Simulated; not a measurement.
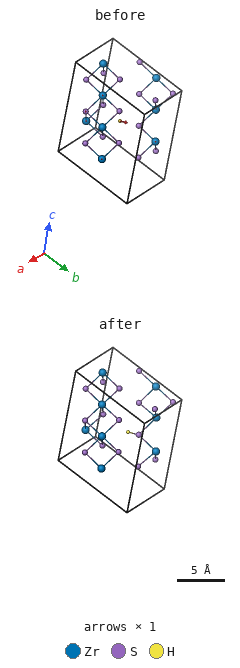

The structure of a defect cell of composition Zr8HS16 before (top) and after (bottom) a relaxation, at one scale. The red arrows give the displacements, at their true length.

A ball-and-stick model of the cell of the calculation (origin shifted), seen slightly off an axis.

Case: H interstitial, charge +0, atoms relaxed.

Theory: DFT PBE, scalar-relativistic, plane waves, PAW. Settings: plane-wave cutoff 420 eV; k-point mesh 2 × 2 × 2; occupations gaussian; smearing width 0.02 eV; mesh shifted by (0.5, 0.5, 0.5); collinear spin; atoms relaxed in a fixed cell; force threshold 0.02 eV/Å; at most 60 steps.

**What changed between the two?**

Over 10 accepted moves (12 points after the start) the energy falls by 1.601 eV per cell of the calculation. Largest force component: 0.29 eV/Å at the start, 0.0059 eV/Å at the end. The line search rejected the trial step at point 5 of the run, counted from 0. 1 step only repeated the SCF at the same geometry. The largest move is that of the H atom, 1.11 Å roughly along [−1 1 0]. By element the largest moves are H 1.11 Å, Zr 0.14 Å, S 0.10 Å. The cell stays as it was. Near-neighbour distances that change, for instance: H–S 2.481 → 1.358 Å, S–Zr 2.574 → 2.705 Å, S–Zr 2.574 → 2.491 Å, S–Zr 2.574 → 2.622 Å. New near contacts form, among them: H–S (2.48 → 1.36 Å). Among the angles between lasting bonds that change: Zr–S–Zr 91.4° → 99.1°, S–Zr–S 180.0° → 172.6°, S–Zr–S 88.6° → 83.9°.

A run of the PBE relaxation behind this (25 atoms in its input) took 6.2 min on 4 threads of Intel Xeon Platinum 8259CL (Skylake/Cascade Lake), with a peak memory of 2 GiB. Command: `dft run input.yaml --threads 4 --pin off --max-ram 8192MiB --backend cpu --events-out ev --progress --plain --runs-dir out`. The host was shared, so the time is rough. The program was a development build.
